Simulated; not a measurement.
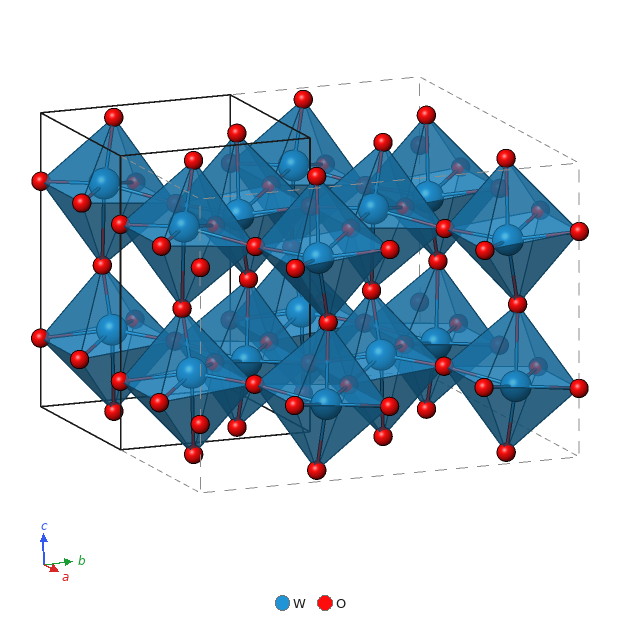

Polyhedra are drawn about W (bonds: O–W below 2.5 Å); other atoms are plain spheres.

WO₃: a calculation's input that goes back to an entry of the Crystallography Open Database (an earlier step may have relaxed or displaced it).

Q: What figure surrounds each W atom, and what does it share with the other drawn polyhedra?

A: W: WO6 octahedron, sharing corners with six neighbours.

Q: How do these polyhedra hang together as a whole?

A: They form a three-dimensional framework of corner-sharing octahedra.

Q: How far apart are the centres of linked polyhedra?

A: Centre to centre across a shared corner: 3.83 to 3.94 Å.

The PBE single point behind this (16 atoms in its input) took 44 s on 4 threads of Intel Xeon 6975P-C (Granite Rapids), with a peak memory of 2.2 GiB. The host was shared with other jobs. The program was a development build.
